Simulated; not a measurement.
## MgAl₁₅P₁₆: geometry relaxation (part 1 of 3)

System: MgAl₁₅P₁₆ (defect cell, 32 atoms in the cell).
Method: DFT PBE, scalar-relativistic, plane waves, PAW, spin-polarised.

The structure derives from a Materials Project entry. It belongs to a series of runs on one base structure; here: Mg on a Al site (a), charge +0, atoms relaxed at the host's cell.

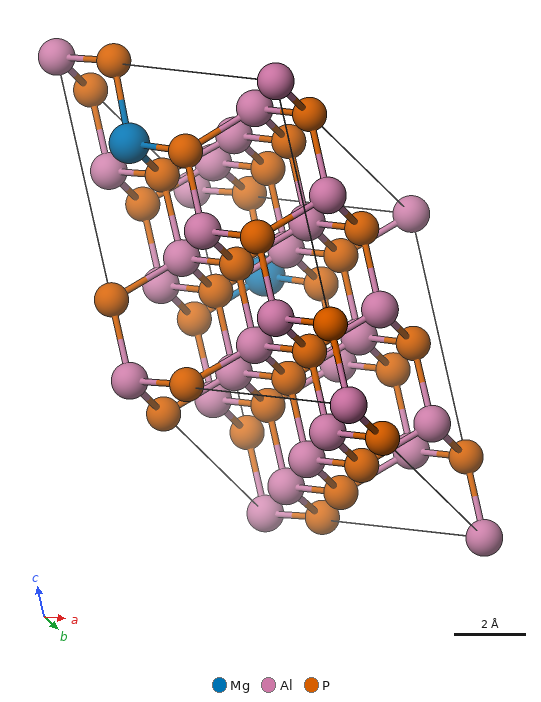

*The starting structure (ball-and-stick view of the cell of the calculation, seen at an oblique angle). An atom can appear more than once, as a periodic image.*

Near neighbours in the periodic cell (some may lie outside the picture): Mg has 4 P at 2.32 to 2.47 Å; Al has 4 P at 2.29 to 2.46 Å; P has 3 Al at 2.29 to 2.46 Å and 1 Mg at 2.32 to 2.47 Å; P has 4 Al at 2.38 Å.

Results in brief:

```json
{"quantity": "outcome", "value": "converged"}
{"quantity": "electrons treated", "value": "135"}
{"quantity": "free energy", "value": "−22095.9086 eV"}
{"quantity": "Fermi energy", "value": "4.603 eV"}
{"quantity": "gap on the k-point mesh", "value": "none (metallic)"}
{"quantity": "net moment of the cell", "value": "0.50 μB"}
{"quantity": "integrated absolute moment", "value": "0.52 μB"}
{"quantity": "final volume", "value": "668.17 Å³"}
{"quantity": "largest force (length of the vector) at the end", "value": "0.025 eV/Å"}
{"quantity": "hardware", "value": "4 threads of Intel Xeon (Sapphire Rapids), 32 GiB of memory available, shared host"}
{"quantity": "wall time", "value": "68 s (CPU time 4.4 min)"}
{"quantity": "peak memory", "value": "1.8 GiB"}
```

Input file:
```yaml
crystal:
  lattice:
    - [5.5073398859, 5.5073398859, -5.5073398859]
    - [-5.5073398859, -5.5073398859, -5.5073398859]
    - [-5.5073398859, 5.5073398859, 5.5073398859]
  atoms:
    - { symbol: Mg, position: [0.2526520705, -0.007564565, 0.7493064432], spin: 0.2 }
    - { symbol: Al, position: [0.5, 0.75, 0.75] }
    - { symbol: Al, position: [0.75, 0.5, 0.75] }
    - { symbol: Al, position: [0.75, 0.0, 0.25] }
    - { symbol: Al, position: [0.0, 1.0, 0.0] }
    - { symbol: Al, position: [0.25, 0.75, 0.0] }
    - { symbol: Al, position: [0.5, 0.5, 0.0] }
    - { symbol: Al, position: [0.75, 0.25, 0.0] }
    - { symbol: Al, position: [0.0, 0.25, 0.75] }
    - { symbol: Al, position: [0.5, 0.0, 0.5] }
    - { symbol: Al, position: [0.75, 0.75, 0.5] }
    - { symbol: Al, position: [0.0, 0.75, 0.25] }
    - { symbol: Al, position: [0.25, 0.5, 0.25] }
    - { symbol: Al, position: [0.5, 0.25, 0.25] }
    - { symbol: Al, position: [0.0, 0.5, 0.5] }
    - { symbol: Al, position: [0.25, 0.25, 0.5] }
    - { symbol: P, position: [0.2583589314, 1.0095205905, 0.0114745147], spin: 0.2 }
    - { symbol: P, position: [0.5, 0.75, 0.0] }
    - { symbol: P, position: [0.75, 0.5, 0.0] }
    - { symbol: P, position: [0.75, 0.0, 0.5] }
    - { symbol: P, position: [0.0, 1.0, 0.25] }
    - { symbol: P, position: [0.25, 0.75, 0.25] }
    - { symbol: P, position: [0.5, 0.5, 0.25] }
    - { symbol: P, position: [0.75, 0.25, 0.25] }
    - { symbol: P, position: [0.0, 0.25, 0.0] }
    - { symbol: P, position: [0.5004077599, 1.0067107466, 0.7492976706], spin: 0.2 }
    - { symbol: P, position: [0.75, 0.75, 0.75] }
    - { symbol: P, position: [-0.0036962637, 0.7501718677, 0.4978317914], spin: 0.2 }
    - { symbol: P, position: [0.25, 0.5, 0.5] }
    - { symbol: P, position: [0.5, 0.25, 0.5] }
    - { symbol: P, position: [0.0, 0.5, 0.75] }
    - { symbol: P, position: [0.245580185, 0.2505304643, 0.7561558058], spin: 0.2 }
  host:
    lattice:
      - [0.0, 2.7536699429, 2.7536699429]
      - [2.7536699429, 0.0, 2.7536699429]
      - [2.7536699429, 2.7536699429, 0.0]
    atoms:
      - { symbol: Al, position: [0.0, 0.0, 0.0] }
      - { symbol: P, position: [0.75, 0.75, 0.75] }
basis:
  ecutwfc: 420
  xc_grid: 2
kpoints:
  mp_grid: { grid: [2, 2, 2], shift: [0.5, 0.5, 0.5] }
hamiltonian:
  xc: pbe
scf:
  occupations: { method: gaussian, width: 0.01 }
output:
  forces: true
  stress: false
  eigenvalues: true
  populations: true
  charged_corrections:
    defect_position: [0.25, 0.0, 0.75]
    epsilon: [[10.3826, 0.0, 0.0], [0.0, 10.3826, 0.0], [0.0, 0.0, 10.3826]]
  write_density: true
  write_potential: true
  elf: true
  volumetric_format: npy
magnetization:
  spin_polarized: true
relax:
  adjacent_minimum: "off"
  f_tol: 0.025
  max_steps: 45
```

Command:
```bash
dft run input.yaml --threads 4 --pin off --max-ram 10240MiB --backend cpu --events-out ev --progress --plain --runs-dir out
```

The program's output:
```
Engine: dft, x86_64-unknown-linux-gnu
Pseudopotentials: kind: paw
Pseudopotential: Mg, paw, valence charge 10, recommended cutoff 420 eV (normal), Mg.paw
Pseudopotential: Al, paw, valence charge 3, recommended cutoff 420 eV (normal), Al.paw
Pseudopotential: P, paw, valence charge 5, recommended cutoff 420 eV (normal), P.paw
Functional definition: PBE
  parameter kappa = 0.804
  parameter beta = 0.06672455060314922
  exchange = pbe_x(kappa = kappa, mu = beta*pi^2/3)
  correlation = pbe_c(beta = beta)
Crystal: 32 atoms, lattice volume = 668.168 Å³
Basis set: ecut = 420 eV, 13067 PW (Γ), exchange–correlation on 128×128×128 points (8 copies of the dense FFT grid, shifted against one another)
Bands: 100, of which v1, the nominal top of the filled ones, is band 68 counted from 1 (67 counted from 0)
Symmetry: 1 space group operations
Space group: P1 (ITA 1), of the structure as read, at distance tolerance 8.7e-5 Å
Magnetic group: BNS 1.1 (UNI 1), of the structure as read, at distance tolerance 8.7e-5 Å
k-points: 4 of 8 (time reversal used)
Non-local potential: Mg, projectors of the file, l = 0: 3, l = 1: 2, l = 2: 1
Non-local potential: Al, projectors of the file, l = 0: 2, l = 1: 2, l = 2: 1
Non-local potential: P, projectors of the file, l = 0: 2, l = 1: 2, l = 2: 2
PAW form: soft (Blöchl's): semilocal exchange-correlation on the pseudo side does not see the compensation charge
PAW one-centre angular grid: Mg, 110 points (default); XC on 64 Gauss nodes
PAW one-centre angular grid: Al, 110 points (default); XC on 64 Gauss nodes
PAW one-centre angular grid: P, 110 points (default); XC on 64 Gauss nodes
Initial density: superposition of atomic densities (chi_scale 0.1, normalization cell, long waves kept (reshape's long-wave potential 0.10 eV rms))
Starting moments: Σ|m| = 1 μB on 5 of 32 sites
Initial wavefunctions: pseudopotential atomic-orbital guess
Functional: x = pbe(κ = 0.804, μ = 0.2195149727645171), c = pbe(β = 0.06672455060314922)
SCF iter   1: F=—  HF=-22101.036885 eV  |F-HF|=—  |Δ(HF+E_count)|=         —  Δρ=2.36e-2 (↑2.26e-2 ↓2.36e-2)  dr2=2.11e1  dr2_m=9.58e-2  M=0.565 μB ∫|m|=0.597 μB  β_m=0.30  ethr=3.10e-3  ⟨swp⟩=8.6  Hψ=4219  notcnv=0  defer=80
preconditioner: auto → Resta (q_TF=auto, 2.090 Å⁻¹)  ε∞=4.5  [insulator: Δε(μ)=0.019 eV  Ē_g=8.706 eV  σ=0.010 eV  W_gap=0.81  n_scr=86 (ndim 8)  ℏωp=16.2 eV  f_vac=0.000  D(μ)=18.53/eV (n_scr^D=134)  ε∞_Penn≈4.5]
spin=Collinear: Resta preconditioning applied to the charge; magnetization (m = ρ↑ − ρ↓) channel mixes plain (no charge-response kernel on spin).
SCF iter   2: F=—  HF=-22097.782491 eV  |F-HF|=—  |Δ(HF+E_count)|=    3.25e0  Δρ=1.66e-2 (↑1.60e-2 ↓1.66e-2)  dr2=9.40e0  dr2_m=4.72e-2  M=0.500 μB ∫|m|=0.527 μB  β_m=0.30  ethr=3.10e-3  ⟨swp⟩=3.1  Hψ=1474  notcnv=0  defer=208
SCF iter   3: F=—  HF=-22095.550570 eV  |F-HF|=—  |Δ(HF+E_count)|=    2.23e0  Δρ=5.34e-3 (↑5.34e-3 ↓5.20e-3)  dr2=6.19e-1  dr2_m=2.33e-2  M=0.500 μB ∫|m|=0.523 μB  β_m=0.30  ethr=3.10e-3  ⟨swp⟩=3.1  Hψ=1199  notcnv=0  defer=208
SCF iter   4: F=—  HF=-22095.506892 eV  |F-HF|=—  |Δ(HF+E_count)|=   4.37e-2  Δρ=2.67e-3 (↑2.67e-3 ↓2.52e-3)  dr2=1.25e-1  dr2_m=1.21e-2  M=0.459 μB ∫|m|=0.481 μB  β_m=0.30  ethr=4.58e-4  ⟨swp⟩=2.1  Hψ=1261  notcnv=0  defer=210
SCF iter   5: F=—  HF=-22095.530533 eV  |F-HF|=—  |Δ(HF+E_count)|=   2.36e-2  Δρ=1.33e-3 (↑1.33e-3 ↓1.30e-3)  dr2=2.92e-2  dr2_m=6.28e-3  M=0.411 μB ∫|m|=0.432 μB  β_m=0.30  ethr=9.26e-5  ⟨swp⟩=2.1  Hψ=979  notcnv=0  defer=210
SCF iter   6: F=—  HF=-22095.543121 eV  |F-HF|=—  |Δ(HF+E_count)|=   1.26e-2  Δρ=9.15e-4 (↑8.24e-4 ↓9.15e-4)  dr2=6.33e-3  dr2_m=3.52e-3  M=0.464 μB ∫|m|=0.486 μB  β_m=0.30  ethr=2.16e-5  ⟨swp⟩=2.8  Hψ=934  notcnv=0  defer=210
SCF iter   7: F=—  HF=-22095.547573 eV  |F-HF|=—  |Δ(HF+E_count)|=   4.45e-3  Δρ=6.50e-4 (↑5.91e-4 ↓6.50e-4)  dr2=2.04e-3  dr2_m=1.85e-3  M=0.436 μB ∫|m|=0.458 μB  β_m=0.30  ethr=4.69e-6  ⟨swp⟩=2.6  Hψ=1053  notcnv=0  defer=210
SCF iter   8: F=—  HF=-22095.549881 eV  |F-HF|=—  |Δ(HF+E_count)|=   2.31e-3  Δρ=4.22e-4 (↑4.22e-4 ↓4.12e-4)  dr2=3.95e-4  dr2_m=1.00e-3  M=0.408 μB ∫|m|=0.430 μB  β_m=0.30  ethr=1.51e-6  ⟨swp⟩=2.0  Hψ=1078  notcnv=0  defer=210
Mixer restart at iter 8: flushing history
spin-set hold released at iteration 8 (site moments contracting): the magnetisation degrees of freedom join the quasi-Newton model from the next iteration; the mixer history was flushed
SCF iter   9: F=—  HF=-22095.550263 eV  |F-HF|=—  |Δ(HF+E_count)|=   3.82e-4  Δρ=3.02e-4 (↑3.02e-4 ↓3.01e-4)  dr2=1.66e-4  dr2_m=5.23e-4  M=0.412 μB ∫|m|=0.434 μB  β_m=0.65  ethr=2.93e-7  ⟨swp⟩=2.1  Hψ=942  notcnv=0  defer=210
SCF iter  10: F=—  HF=-22095.550853 eV  |F-HF|=—  |Δ(HF+E_count)|=   5.90e-4  Δρ=4.86e-5 (↑4.86e-5 ↓3.98e-5)  dr2=4.99e-5  dr2_m=7.96e-6  M=0.408 μB ∫|m|=0.428 μB  β_m=0.62  ethr=1.23e-7  ⟨swp⟩=2.0  Hψ=1128  notcnv=0  defer=210
SCF iter  11: F=—  HF=-22095.550870 eV  |F-HF|=—  |Δ(HF+E_count)|=   1.69e-5  Δρ=1.76e-5 (↑1.76e-5 ↓1.73e-5)  dr2=3.62e-6  dr2_m=1.36e-6  M=0.414 μB ∫|m|=0.433 μB  β_m=0.81  ethr=1.16e-8  ⟨swp⟩=25.4  Hψ=9676  notcnv=0
SCF iter  12: F=—  HF=-22095.550878 eV  |F-HF|=—  |Δ(HF+E_count)|=   8.57e-6  Δρ=5.15e-6 (↑4.78e-6 ↓5.15e-6)  dr2=7.58e-7  dr2_m=7.94e-8  M=0.415 μB ∫|m|=0.434 μB  β_m=0.86  ethr=2.68e-9  ⟨swp⟩=12.9  Hψ=6061  notcnv=0
SCF iter  13: F=-22095.550879 eV  HF=-22095.550879 eV  |F-HF|=5.18e-8  |Δ(HF+E_count)|=   5.99e-7  Δρ=2.12e-6 (↑1.96e-6 ↓2.12e-6)  dr2=1.17e-7  dr2_m=1.59e-8  M=0.416 μB ∫|m|=0.435 μB  ethr=5.61e-10  ⟨swp⟩=11.0  Hψ=5296  notcnv=0
SCF 1 converged in 13 iterations: F = -22095.550879 eV  dr2 = 1.17e-7
  greatest PAW one-centre occupation: 1.000 electrons in one spin orbital (limit 2), on the Mg atom at site 0 (counted from 0), in its partial waves of l = 0
relax step   1: F+E_penalty+E_count = -22095.55087882 eV  Δ(F+E_penalty+E_count) = +0.000e0 eV  max|allowed force component| = 1.237e0 eV/Å  Δτ_max = 0.0000 Å  (13 SCF iters, dr2 threshold 1.56e-5 eV, accepted)
Initial density: handed on by an earlier stage of this run
Starting moments: Σ|m| = 1 μB on 5 of 32 sites; this step starts from the density that it was given
Initial wavefunctions: those handed on with the density
iter 1 solved again at ethr=1.16e-4 eV; its pass at ethr=3.10e-3 eV (dr2=1.56e-1 eV) is discarded
SCF iter   1: F=—  HF=-22095.909851 eV  |F-HF|=—  |Δ(HF+E_count)|=         —  Δρ=1.73e-3 (↑1.62e-3 ↓1.73e-3)  dr2=1.58e-1  dr2_m=6.74e-4  M=0.500 μB ∫|m|=0.515 μB  β_m=0.30  ethr=1.16e-4  ⟨swp⟩=2.8  Hψ=2841  notcnv=0  defer=200
preconditioner: auto → Resta (q_TF=auto, 2.090 Å⁻¹)  ε∞=4.7  [insulator: Δε(μ)=0.023 eV  Ē_g=8.411 eV  σ=0.010 eV  W_gap=0.90  n_scr=86 (ndim 8)  ℏωp=16.2 eV  f_vac=0.000  D(μ)=7.18/eV (n_scr^D=18)  ε∞_Penn≈4.7]
spin=Collinear: Resta preconditioning applied to the charge; magnetization (m = ρ↑ − ρ↓) channel mixes plain (no charge-response kernel on spin).
SCF iter   2: F=—  HF=-22095.885370 eV  |F-HF|=—  |Δ(HF+E_count)|=   2.45e-2  Δρ=1.22e-3 (↑1.16e-3 ↓1.22e-3)  dr2=7.22e-2  dr2_m=3.48e-4  M=0.500 μB ∫|m|=0.517 μB  β_m=0.62  ethr=1.16e-4  ⟨swp⟩=2.0  Hψ=830  notcnv=0  defer=200
SCF iter   3: F=—  HF=-22095.871770 eV  |F-HF|=—  |Δ(HF+E_count)|=   1.36e-2  Δρ=2.48e-4 (↑2.48e-4 ↓2.02e-4)  dr2=2.40e-3  dr2_m=1.33e-5  M=0.499 μB ∫|m|=0.521 μB  β_m=0.77  ethr=5.35e-5  ⟨swp⟩=3.2  Hψ=1243  notcnv=0  defer=200
SCF iter   4: F=—  HF=-22095.871482 eV  |F-HF|=—  |Δ(HF+E_count)|=   2.88e-4  Δρ=1.62e-4 (↑1.62e-4 ↓8.79e-5)  dr2=1.04e-3  dr2_m=2.22e-5  M=0.500 μB ∫|m|=0.523 μB  β_m=0.70  ethr=1.78e-6  ⟨swp⟩=2.9  Hψ=1127  notcnv=0  defer=200
SCF iter   5: F=—  HF=-22095.871381 eV  |F-HF|=—  |Δ(HF+E_count)|=   1.01e-4  Δρ=4.15e-5 (↑4.12e-5 ↓4.15e-5)  dr2=1.33e-4  dr2_m=4.33e-7  M=0.500 μB ∫|m|=0.523 μB  β_m=0.66  ethr=7.72e-7  ⟨swp⟩=2.0  Hψ=902  notcnv=0  defer=200
SCF iter   6: F=-22095.871353 eV  HF=-22095.871351 eV  |F-HF|=1.44e-6  |Δ(HF+E_count)|=   2.95e-5  Δρ=1.08e-5 (↑1.08e-5 ↓1.03e-5)  dr2=3.52e-6  dr2_m=7.48e-8  M=0.500 μB ∫|m|=0.523 μB  ethr=7.09e-8  ⟨swp⟩=21.9  Hψ=8720  notcnv=0
SCF 2 converged in 6 iterations: F = -22095.871353 eV  dr2 = 3.52e-6
relax step   2: F+E_penalty+E_count = -22095.87135280 eV  Δ(F+E_penalty+E_count) = -3.205e-1 eV  max|allowed force component| = 4.033e-1 eV/Å  Δτ_max = 0.1117 Å  (6 SCF iters, dr2 threshold 9.57e-5 eV, accepted)
```
